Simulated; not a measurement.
System: TaCu$_{3}$TeSe$_{2}$S.

Space group Cm; not relaxed (largest force 0.5 eV/Å); the calculation finds a residual pressure of about −4 GPa at this fixed cell. Spin-orbit coupling, left out here, splits and shifts the levels of such heavy elements, by tenths of an eV up to several eV. The cell comes from a database of computed structures, not from a measurement.

```xyz
16
Lattice="8.1421 0.0000 0.0000 0.0000 8.1587 0.0000 -0.1643 0.0000 5.7641" Properties=species:S:1:pos:R:3 pbc="T T T"
Ta    0.0229    0.0000    0.0037
Ta    4.0940    4.0793    0.0037
Cu    0.0161    0.0000    2.8907
Cu    4.0872    4.0793    2.8907
Cu    2.0643    6.1885    0.0029
Cu    6.1354    2.1092    0.0029
Cu    2.0643    1.9702    0.0029
Cu    6.1354    6.0495    0.0029
Te    1.7767    4.0793    4.2006
Te    5.8477    0.0000    4.2006
Se    0.0030    2.0098    1.4276
Se    4.0740    6.0891    1.4276
Se    0.0030    6.1489    1.4276
Se    4.0740    2.0695    1.4276
S     1.7811    0.0000    4.4544
S     5.8521    4.0793    4.4544
```

These are results of DFT PBEsol, scalar-relativistic, plane waves, PAW, not measurements.

> What makes up the frontier states of this crystal?

It is gapped, with a Kohn–Sham gap of 1.4 eV on the k-point mesh.
The top of the valence band: Cu 3d (40 %), Se 4p (25 %) and Te 5p (20 %) by Löwdin projection on a minimal orbital set; in space Cu about 50 %, Se about 20 %, Te about 15 %, S about 10 % and Ta little.
The bottom of the conduction band: Ta 5d (55 %), Se 4p (15 %) and Te 5p (10 %) by Löwdin projection on a minimal orbital set; in space Ta about 35 %, Se about 25 %, Cu about 20 %, Te about 15 % and S about 10 %.

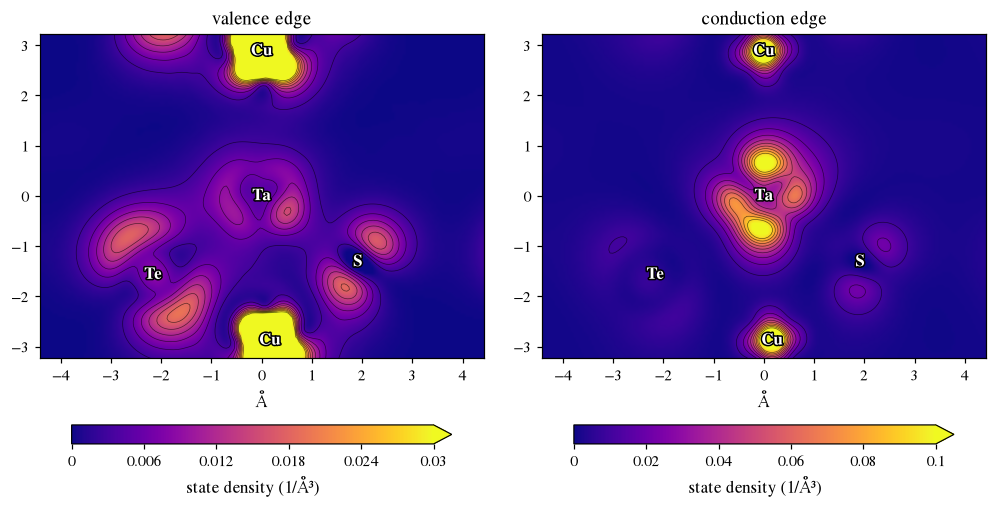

Computed densities of these states (windows −0.6 to 0.0 eV and +1.4 to +2.0 eV about the valence-band maximum) on the (010) plane of the conventional cell.

In a PAW calculation such maps are meaningful between the atoms, not at the nuclei.

Cost of the run: 3 min on 2 threads of Arm Neoverse N1 (shared host), peak memory 1.1 GiB.
